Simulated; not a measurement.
```yaml
crystal:
  lattice:
    - [5.00604, -2.46911, -2.44907]
    - [-0.00713, 2.61460, -2.60882]
    - [0.05589, 2.51787, 2.51209]
  atoms:
    - { symbol: Y, position: [0.50000, 0.00000, 0.50000] }
    - { symbol: Y, position: [0.00000, 0.50000, 0.50000] }
```

Space group P-1; a structure from a database of computed crystals, not necessarily the ambient phase; changed on purpose from its base cell (cell strained at random at fixed volume).

Theory: Kohn-Sham DFT of a periodic cell, r2SCANh with D4, built-in PAW.

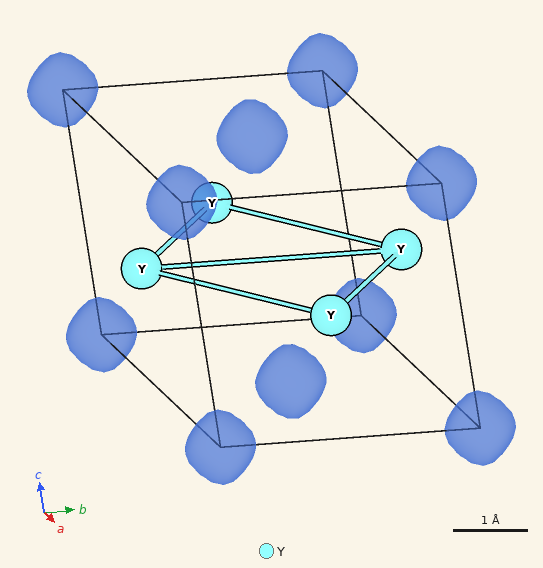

Y. Isosurface of the electron localisation function at 0.75 (blue), seen slightly off an axis. Core shells and regions of very low density are left out. Sticks mark near contacts.

**Where are the electrons localised?**

At this value the surface marks out two pockets between the atoms, centred on no nucleus (multi-centre or interstitial), counted in one cell of 2 atoms. Regions shared between cells count once. There are no localised bonds or lone pairs at this value.

Values along the shortest contacts:
Y–Y (3.56 Å): the ELF is about 0.15 at the midpoint: no shared electron pair shows on this line. Y–Y (3.64 Å): the ELF is about 0.25 at the midpoint; no localised pair shows between them.

Run time: the r2SCANh+D4 single point behind this took 71 s on 2 threads of Intel Xeon Platinum 8488C (Sapphire Rapids), with a peak memory of 1.3 GiB. Command: `dft run input.yaml --threads 2 --pin off --max-ram 5632MiB --backend cpu --events-out ev --progress --plain --runs-dir out`. The host was shared, so the time is rough. The program was a development build.
